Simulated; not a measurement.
Here is a crystal structure:

```
CELL_PARAMETERS angstrom
5.28340 0.00000 0.00000
0.00000 5.07467 0.00000
0.00000 0.00000 5.10111
ATOMIC_POSITIONS crystal
Zr 0.03027 0.73354 0.74906
Zr 0.53027 0.26646 0.74906
Zr 0.96973 0.26646 0.24906
Zr 0.46973 0.73354 0.24906
O 0.22988 0.46330 0.50084
O 0.36503 0.93264 0.60611
O 0.86503 0.06736 0.60611
O 0.72988 0.53670 0.50084
O 0.13497 0.93264 0.10611
O 0.77012 0.53670 0.00084
O 0.63497 0.06736 0.10611
O 0.27012 0.46330 0.00084
```

### What crystal do these data define?

The material is ZrO$_{2}$. Space group Pca2_1 (No. 29), lattice primitive orthorhombic. Cell content 4 Zr, 8 O; Z = 4. Each Zr atom is coordinated by seven O at 2.04 to 2.27 Å. O takes two kinds of site: 4a with four Zr in a distorted tetrahedral arrangement at 2.13 to 2.27 Å; 4a with three Zr at 2.04 to 2.16 Å. Some metal-metal contacts may not be counted. The bonds build a three-dimensional framework.

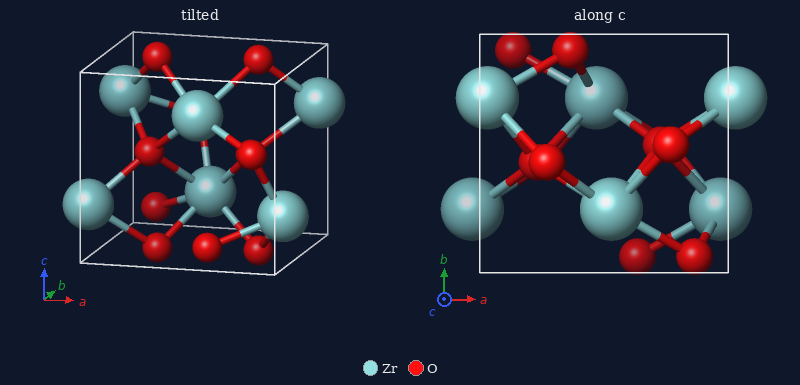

The crystal in a ball-and-stick representation, seen slightly off an axis and along the c axis. Atoms at the boundary of the conventional unit cell (the box) are drawn once for each face, edge or corner they touch.

The model was built from a structure listed in the Materials Project. Earlier steps of the study may have refined or changed the cell and positions. A calculation with the program used it as input.

A run of the PBE single point behind this (12 atoms in its input) took 5 s of wall time on 4 threads of Arm Neoverse V2, with a peak memory of 0.5 GiB. The command was `dft run input.yaml --threads 4 --pin off --max-ram 10240MiB --backend cpu --events-out ev --progress --plain --runs-dir out`. The host was shared, and the program was a development build.
